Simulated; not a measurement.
BiClO: several calculations on one system

**1. Relaxation**

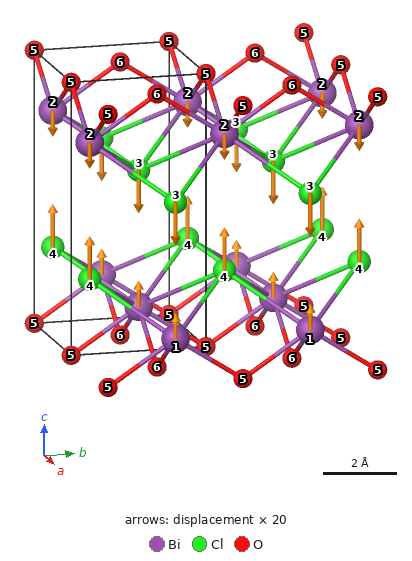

This is a relaxation of a crystal of BiClO (set up in P4/nmm). The starting structure is drawn; orange arrows show the displacements (the part carried along by the change of the cell is left out), magnified 20 times.

A ball-and-stick model of the cell of the calculation, repeated 2 × 2 × 1 with one cell outlined, seen slightly off an axis.

Case: volume × 0.94, shape and atoms relaxed.

Method: DFT PBE, scalar-relativistic, plane waves, PAW. Set-up: plane-wave cutoff 420 eV; k-point mesh 6 × 6 × 4; occupations gaussian; smearing width 0.02 eV; no spin polarisation; cell relaxed at fixed volume; force threshold 0.01 eV/Å; at most 30 steps.

Question: Atoms of which element are displaced furthest, and by how much?

Answer: Chlorine: up to 0.062 Å, against 0.037 Å for bismuth.

Question: What happened in the run?

Answer: After 4 accepted moves (5 points after the start) the energy has fallen by 4.7 meV per atom. Largest force component left free by the constraints: 0.38 eV/Å at the start, 0.00018 eV/Å at the end. Pressure: 3.32 GPa at the start and 0.99 GPa at the end. At 1 point the geometry stayed and the basis and grid were re-selected for the new cell (energy shift of 0.1 meV per atom at most each time). The largest moves relative to the cell, 0.062 Å, are those of Cl3 and Cl4. Cl4 goes along +c. By element the largest moves are Cl 0.062 Å, Bi 0.037 Å. O stays in place. The drawn cell changes at constant volume: a = b 3.870 → 3.912 Å (+1.1 %), c 7.785 → 7.620 Å (−2.1 %). Among the contacts that change: Bi1–Cl4 3.058 → 3.082 Å, Bi1–O5 2.311 → 2.334 Å. The space group stays P4/nmm (No. 129).

**2. Relaxation**

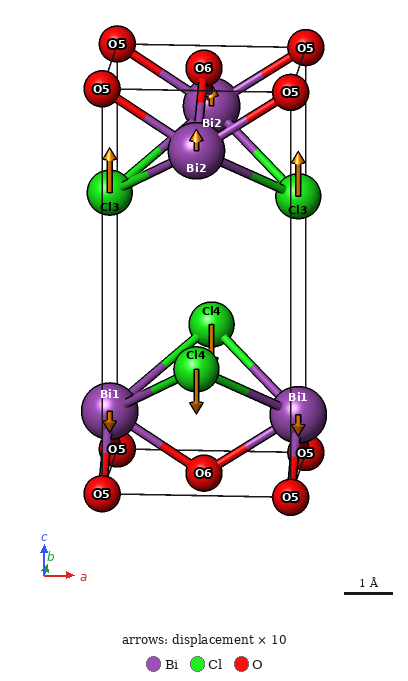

This is a relaxation of a crystal of BiClO (set up in P4/nmm). The starting structure is drawn; orange arrows show the displacements (the part carried along by the change of the cell is left out), 10 times their true length.

The picture is a ball-and-stick view of the cell of the calculation, seen from a free direction.

Case: volume × 1.10, shape and atoms relaxed.

The calculation used an electronic-structure code, DFT PBE, scalar-relativistic, plane waves, PAW. Set-up: plane-wave cutoff 420 eV; k-point mesh 6 × 6 × 4; occupations gaussian; smearing width 0.02 eV; no spin polarisation; cell relaxed at fixed volume; force threshold 0.01 eV/Å; at most 30 steps.

> Atoms of which element are displaced furthest, and by how much?

Chlorine: up to 0.099 Å, against 0.049 Å for bismuth.

> Describe the change and its energy.

The largest moves relative to the cell, 0.099 Å, are those of Cl3 and Cl4. Cl3 goes along +c. By element the largest moves are Cl 0.099 Å, Bi 0.049 Å. O stays in place. The drawn cell changes at constant volume: a = b 3.956 → 3.906 Å (−1.3 %), c 8.719 → 8.943 Å (+2.6 %). Near-neighbour distances that change, for instance: Bi1–Cl4 3.138 → 3.101 Å, Bi1–O5 2.364 → 2.335 Å. The space group stays P4/nmm (No. 129). Over 4 accepted moves (5 points after the start) the energy falls by 7.3 meV per atom. Largest force component left free by the constraints: 0.42 eV/Å at the start, 0.00082 eV/Å at the end. Pressure: −2.85 GPa at the start and −0.24 GPa at the end. At 1 point the geometry stayed and the basis and grid were re-selected for the new cell (energy shift of 0.2 meV per atom at most each time). Cost: 100 s on 1 thread of Arm Neoverse N1, on a shared host, peak memory 0.49 GiB.

**3. A change**

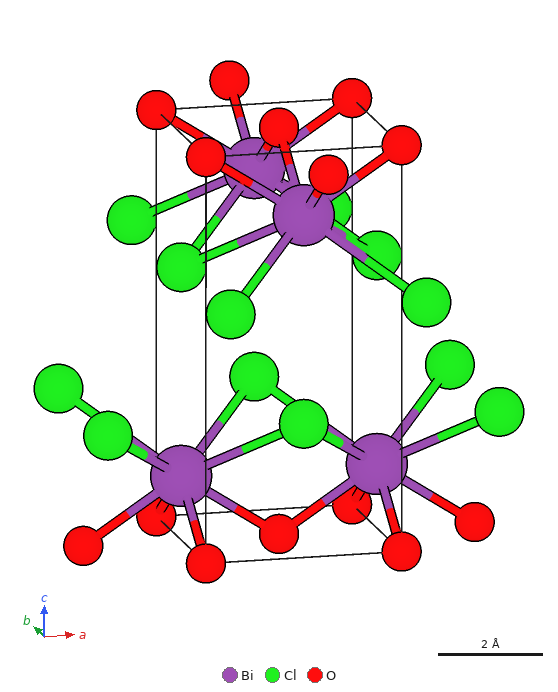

This is crystalline BiClO (set up in P4/nmm). A ball-and-stick model of the cell of the calculation, seen slightly off an axis.

These are results of an electronic-structure code, DFT PBE, scalar-relativistic, plane waves, PAW, not measurements. (plane-wave cutoff 420 eV; k-point mesh 6 × 6 × 4; occupations gaussian; smearing width 0.02 eV; no spin polarisation)

Now this is done to it. The volume is changed by +6.0 %. The cell's shape and the atoms are relaxed at that volume.

Input file:
```yaml
crystal:
  lattice:
    - [3.9472968068, 0.0, 0.0]
    - [0.0, 3.9472968068, 0.0]
    - [0.0, 0.0, 8.438589094]
  atoms:
    - { symbol: Bi, position: [0.0, 0.5, 0.1530212319] }
    - { symbol: Bi, position: [0.5, 0.0, 0.8469787681] }
    - { symbol: Cl, position: [0.0, 0.5, 0.6792466378] }
    - { symbol: Cl, position: [0.5, 0.0, 0.3207533622] }
    - { symbol: O, position: [0.0, 0.0, 0.0] }
    - { symbol: O, position: [0.5, 0.5, 0.0] }
basis:
  ecutwfc: 420
kpoints:
  mp_grid: { grid: [6, 6, 4] }
hamiltonian:
  xc: pbe
scf:
  occupations: { method: gaussian, width: 0.02 }
output:
  forces: true
  stress: true
  eigenvalues: true
relax:
  adjacent_minimum: "off"
  f_tol: 0.01
  max_steps: 30
  cell: { stress_tol: 0.1, fix: [volume] }
```

Run as
```bash
dft run input.yaml --threads 1 --pin off --max-ram 2560MiB --backend cpu --events-out ev --progress --plain --runs-dir out
```

> What does the calculation give for the changed structure?

The drawn cell changes as follows: a = b 3.911 → 3.907 Å (−0.1 %), c 8.110 → 8.612 Å (+6.2 %); the volume changes by +6.0 %. The largest moves relative to the cell, 0.15 Å, are those of Cl3 and Cl4. Cl3 goes along +c. Largest moves by element: Cl 0.15 Å, Bi 0.08 Å. O stays in place. Near-neighbour distances before and after: Bi–Cl 3.096 → 3.100 Å. The space group stays P4/nmm (No. 129). The energy changes by less than 1 meV per atom. Pressure: 0.0 GPa before, −0.2 GPa after.

The changed structure in the same view:

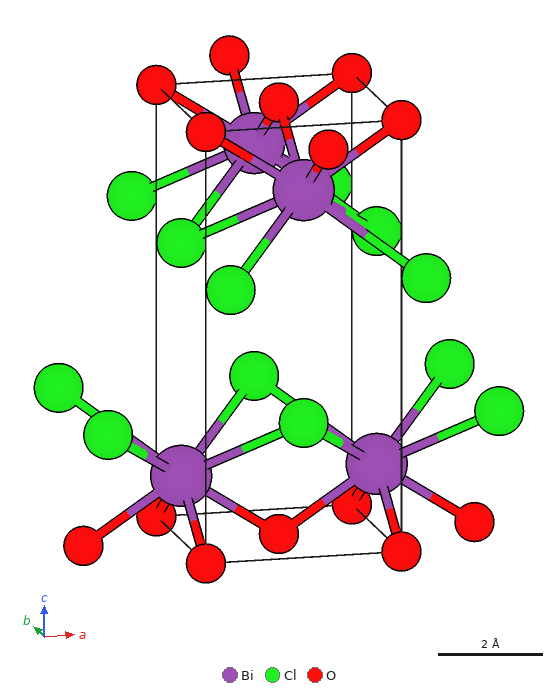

**4. Dynamics**

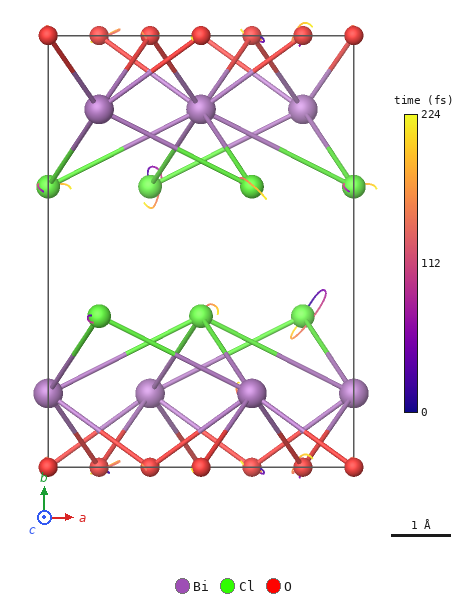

First-principles dynamics of an 18-atom cell of BiClO (set up in P4/nmm), 224 fs long. Lines trace each atom's path, coloured by time; spheres stand at the starting positions. Seen along the c axis in the simulation cell.

Theory: DFT PBEsol, scalar-relativistic, plane waves, PAW. Run with plane-wave cutoff 420 eV; k-point mesh 2 × 2 × 2; Fermi-Dirac smearing 0.0689 eV; volume 1.02 times that of the reference cell; Nosé-Hoover thermostat (NVT); set temperature 800 K; time step 8 fs.

The input:
```yaml
crystal:
  lattice:
    - [-3.9157623402, 3.9157623402, 0.0]
    - [0.0, 0.0, -7.4188093695]
    - [-3.9157623402, -7.8315246804, 0.0]
  atoms:
    - { symbol: Bi, position: [0.5, 0.829, 0.5] }
    - { symbol: Bi, position: [0.8333333333, 0.829, 0.1666666667] }
    - { symbol: Bi, position: [0.1666666667, 0.829, 0.8333333333] }
    - { symbol: Bi, position: [0.0, 0.171, 0.5] }
    - { symbol: Bi, position: [0.3333333333, 0.171, 0.1666666667] }
    - { symbol: Bi, position: [0.6666666667, 0.171, 0.8333333333] }
    - { symbol: Cl, position: [0.5, 0.35, 0.5] }
    - { symbol: Cl, position: [0.8333333333, 0.35, 0.1666666667] }
    - { symbol: Cl, position: [0.1666666667, 0.35, 0.8333333333] }
    - { symbol: Cl, position: [0.0, 0.65, 0.5] }
    - { symbol: Cl, position: [0.3333333333, 0.65, 0.1666666667] }
    - { symbol: Cl, position: [0.6666666667, 0.65, 0.8333333333] }
    - { symbol: O, position: [0.3333333333, 0.0, 0.6666666667] }
    - { symbol: O, position: [0.6666666667, 0.0, 0.3333333333] }
    - { symbol: O, position: [0.0, 0.0, 0.0] }
    - { symbol: O, position: [0.1666666667, 0.0, 0.3333333333] }
    - { symbol: O, position: [0.5, 0.0, 0.0] }
    - { symbol: O, position: [0.8333333333, 0.0, 0.6666666667] }
basis:
  ecutwfc: 420
kpoints:
  mp_grid: { grid: [2, 2, 2], shift: [0.5, 0.5, 0.5] }
hamiltonian:
  xc: pbesol
scf:
  occupations: { method: fermi_dirac, width: 0.0689 }
  lower_state_search: "off"
  convergence: { dr2_threshold: 1.0e-07 }
output:
  forces: true
  stress: true
md:
  timestep: 8.0
  n_steps: 28
  ensemble: nvt_nose_hoover
  temperature: 800.0
  initial_velocities: maxwell_boltzmann
  seed: 8770
```

Run as
```bash
dft run input.yaml --threads 4 --pin off --max-ram 5120MiB --backend cpu --events-out ev --progress --plain --runs-dir out
```

What do the traces tell about the motion?

Root-mean-square distances from the starting positions over the second half, with the common drift of all atoms taken out: Cl 0.28 Å, Bi 0.17 Å, O 0.17 Å. That is small against the typical shortest distance between atoms in the first frame, about 2.3 Å: the atoms vibrate about their sites and the arrangement holds. The mean temperature in the second half is 573 K (standard deviation 70 K). The potential energy still changes at the end, so equilibrium isn't shown. The potential energy in the second half lies on average 65.6 meV per atom above the first frame. The mean pressure there is −0.1 GPa. The conserved quantity stays between 0 and 2.2 meV per atom of its start. A straight-line fit has a slope that amounts to +1.1 meV per atom over 224 fs (1.8 % of the mean kinetic energy), and the ripple about it is 1.7 % of the kinetic energy's fluctuation. That is tolerable for a short run, though not tight (an offset or drift over 2 % of the kinetic energy, or a ripple over 7 %). The time step of 8 fs is long for the fastest vibrations here (lightest element oxygen).

Cost: 100 s on 4 threads of Intel(R) Xeon(R) Platinum 8259CL CPU @ 2.50GHz (Skylake/Cascade Lake) (shared host), peak memory 1 GiB.
